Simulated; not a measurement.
# Energy of C along a strain of the cell

System: C (2 atoms in the cell).
Method: DFT LDA, scalar-relativistic, plane waves, PAW, no spin polarisation.

The 9 runs differ only in the geometry, by a strain of the cell at fixed fractional positions. Against run 5, the strain is εxx = η and εyy = η. The structure derives from a Materials Project entry.

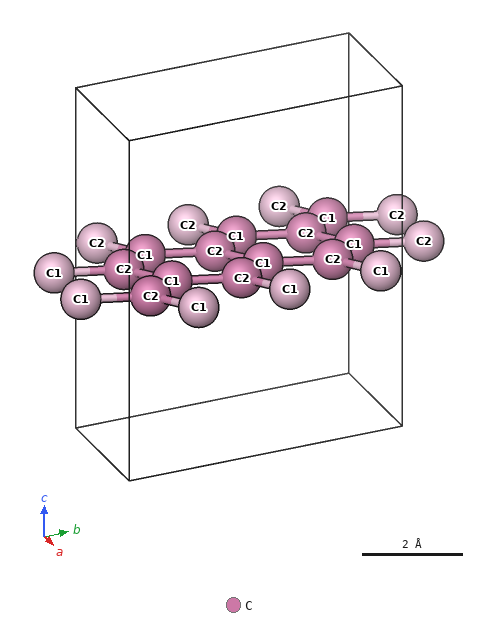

Figure 1. The structure of run 5 (ball-and-stick view of the 2 × 3 repeat of the cell, with the vacuum cut short, seen slightly off an axis; neighbours outside the cell are drawn fainter; atoms are numbered from 1 in the order of the input).

## Input of run 5
```yaml
crystal:
  lattice:
    - [2.4789, 0.0, 0.0]
    - [-1.23945, 2.1467903734, 0.0]
    - [0.0, 0.0, 8.0977]
  atoms:
    - { symbol: C, position: [0.3333333333, 0.6666666667, 0.0] }
    - { symbol: C, position: [0.6666666667, 0.3333333333, 0.0] }
basis:
  ecutwfc: 520.0
kpoints:
  mp_grid: { grid: [21, 21, 6] }
hamiltonian:
  xc: lda
scf:
  occupations: { method: gaussian, width: 0.15 }
output:
  forces: true
  stress: true
  eigenvalues: true
```

Command:
```bash
dft run input.yaml --threads 1 --pin off --max-ram 2048MiB --backend cpu --events-out ev --progress --plain --runs-dir out
```

Lattice vectors (Å) and fractional positions of run 5:
```
   2.478900    0.000000    0.000000
  -1.239450    2.146790    0.000000
   0.000000    0.000000    8.097700
C   0.333333  0.666667  0.000000
C   0.666667  0.333333  0.000000
```

Run 2 differs from it as follows:
```diff
-    - [2.4789, 0.0, 0.0]
-    - [-1.23945, 2.1467903734, 0.0]
+    - [2.3762, 0.0, 0.0]
+    - [-1.1881, 2.0578495645, 0.0]
```

## Results, with one run withheld

```tsv
run	strain parameter η (%)	free energy per atom, from the lowest run given (meV)	pressure (GPa)
1	−8.2859	413.27	35.33
2	−4.1430	?	?
3	−2.7633	14.37	5.38
4	−1.3809	0.00	0.01
5	0.0000	13.24	−4.68
6	1.3796	51.22	−8.76
7	2.7593	111.34	−12.31
8	4.1430	191.53	−15.38
9	5.5226	289.12	−18.00
```

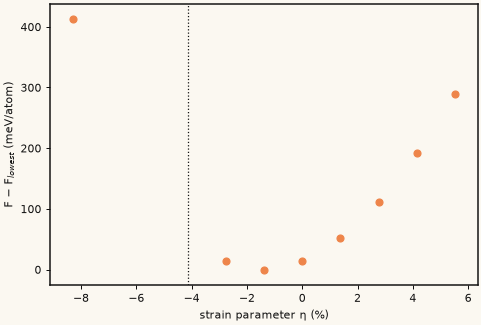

Figure 2. Free energy per atom of the runs given; the dotted line marks run 2.

Estimate the energy of run 2 from the others.

A cubic polynomial in the coordinate, fitted to the 8 runs given, misses them by at most 0.49 meV per atom. With x = η − 0.1718, it reads F = 16.243 + 21.184 x + 6.5268 x² − 0.1806 x³ (meV per atom). At run 2 it gives 60.86 meV per atom, and the run itself gives 59.34. The fit has its minimum at η = −1.3544 %.

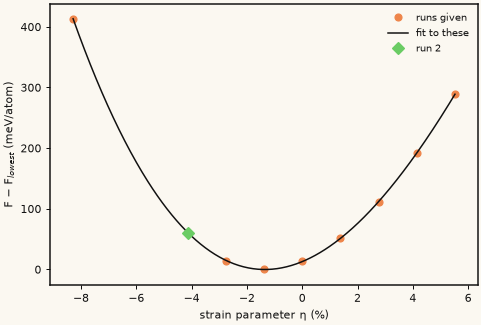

Figure 3. The fit and the withheld run.

## Output, shortened to warnings, some set-up lines, iterations and results (run 2)
```
Basis set: ecut = 520 eV, 1093 PW (Γ)
Symmetry: 24 space group operations
k-points: 192 of 2646
Initial density: superposition of atomic densities (neutral atoms: chi_scale 0, normalization atom), corrected by the library's trained network
[...]
SCF iter   1: F=—  HF=-485.805941 eV  |F-HF|=—  |Δ(HF+E_count)|=         —  Δρ=4.29e-3  dr2=2.85e-3  ethr=1.77e-3  ⟨swp⟩=5.9  Hψ=11419  notcnv=0
SCF iter   2: F=—  HF=-485.806521 eV  |F-HF|=—  |Δ(HF+E_count)|=   5.80e-4  Δρ=2.34e-3  dr2=1.33e-3  ethr=3.56e-5  ⟨swp⟩=1.7  Hψ=3254  notcnv=0
SCF iter   3: F=—  HF=-485.806833 eV  |F-HF|=—  |Δ(HF+E_count)|=   3.12e-4  Δρ=1.95e-4  dr2=3.19e-5  ethr=1.66e-5  ⟨swp⟩=2.3  Hψ=2161  notcnv=0
SCF iter   4: F=—  HF=-485.806960 eV  |F-HF|=—  |Δ(HF+E_count)|=   1.27e-4  Δρ=3.82e-5  dr2=5.14e-7  ethr=3.99e-7  ⟨swp⟩=2.4  Hψ=2643  notcnv=0
SCF iter   5: F=-485.806970 eV  HF=-485.806970 eV  |F-HF|=1.96e-8  |Δ(HF+E_count)|=   1.02e-5  Δρ=8.38e-6  dr2=1.50e-8  ethr=6.43e-9  ⟨swp⟩=2.3  Hψ=2365  notcnv=0
SCF iter   6: F=-485.806970 eV  HF=-485.806970 eV  |F-HF|=8.27e-10  |Δ(HF+E_count)|=   2.27e-8  Δρ=2.05e-6  dr2=3.63e-10  ethr=1.87e-10  ⟨swp⟩=4.6  Hψ=8712  notcnv=0
SCF 1 converged in 6 iterations: F = -485.806970 eV  dr2 = 3.63e-10
SCF converged after 6 iterations
Free energy (F): -485.806970 eV
Harris-Foulkes:  -485.806970 eV  (|F-HF|=8.27e-10)
Internal energy: -485.806203 eV  (E = F + TS)
E sigma→0 (E₀):  -485.806587 eV
Entropy (-TS):   -0.000768 eV (-0.384 meV/atom)
Fermi energy:    0.679450 eV
--- Per-component energies (eV) ---
  E_band       = -70.472608
  E_kinetic    = 188.282076
  E_local      = -1204.575096  (includes V_loc(G=0)·N_el)
  E_nonlocal   = 58.763811
  E_hartree    = 511.731933
  E_xc         = -96.591258
  E_vxc        = -120.160034  (∫ρ·V_xc dr)
  E_paw        = -184.570741  (= ΣΔE_a)
  E_vpaw       = -16.247196  (= ΣTr[D̂ρ^β])
  E_aug_tail   = 0.000013  (compensation charges beyond the density's cutoff)
  E_ewald      = 241.027395
  E_core_change = 0.125665  (= ΣΔE_core)
  E_smearing   = -0.000768  (= −TS)
  E_closure    = 0.000000  (closes the sum)
  Σ components = -485.806970   (vs F -485.806970, Δ=0.00e0)
--- Forces (eV/Å), atoms counted from 1 ---
  atom   1  C     -0.00000000    -0.00000000     0.00000000
  atom   2  C     -0.00000000     0.00000000     0.00000000
  max |Σ_I F_I| component: 1.11e-16 eV/Å
--- Stress (GPa, compression-positive) ---
       17.247828       0.000000       0.000000
        0.000000      17.247828       0.000000
        0.000000       0.000000       0.000187
  P = ⅓ Tr σ = 11.4986 GPa (114.986 kbar)
```

Time and hardware: 9 timed runs behind this (LDA single point; inputs of 2 atoms) needed 4.2 to 5.3 s of wall time each (median 5 s), on one thread of Arm Neoverse V1. The hosts were shared with other jobs. The program was a development build.
